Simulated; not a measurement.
```
CELL_PARAMETERS angstrom
3.21882 0.00000 0.00000
-1.60941 2.78758 0.00000
0.00000 0.00000 5.26334
ATOMIC_POSITIONS crystal
Co 0.33333 0.66667 0.50336
Co 0.00000 0.00000 0.00347
O 0.33333 0.66667 0.87156
O 0.00000 0.00000 0.37161
```

Space group P6₃mc (the run itself found P3m1); a cell that goes back to a database of computed crystals (as listed there, or changed since), not necessarily the ambient phase; computed pressure about −20 GPa in this cell; the program warned that a starting moment wasn't kept; spin-polarised.

Level of theory: Kohn-Sham DFT of a periodic cell, LDA, built-in PAW.

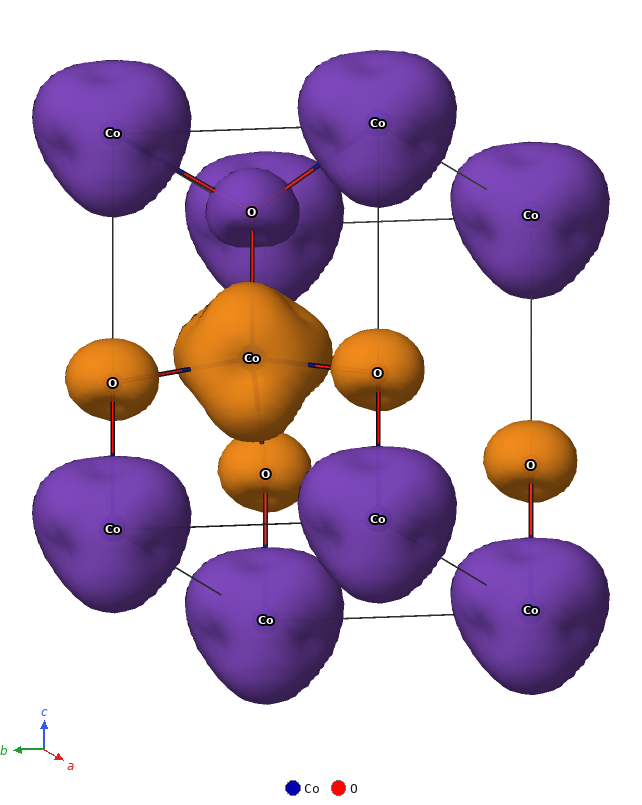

CoO. Isosurfaces of the magnetisation density (up minus down) at +0.08 (orange) and −0.08 e/Å³ (purple), seen at an oblique angle. Sticks mark near contacts.

The density is the valence pseudo-density of a PAW calculation; it isn't the true density close to the nuclei.

Where is the spin, and how is it ordered?

Answer. The largest spin moments sit on Co: +2.0 μB and −2.0 μB in one cell of 4 atoms, with smaller moments on other sites: O (±0.16 μB): antiferromagnetic in this solution, which needn't be the ground state, with some nearest magnetic neighbours parallel and some opposed. The cell of the calculation (4 atoms) carries 0.0 μB of net spin moment.

Timing: a run of the LDA single point behind this (4 atoms in its input) took 27 s of wall time on 2 threads of Arm Neoverse V1, with a peak memory of 0.44 GiB. Launch command: `dft run input.yaml --threads 2 --pin off --max-ram 5632MiB --backend cpu --events-out ev --progress --plain --runs-dir out`. The host was shared, and the program was a development build.
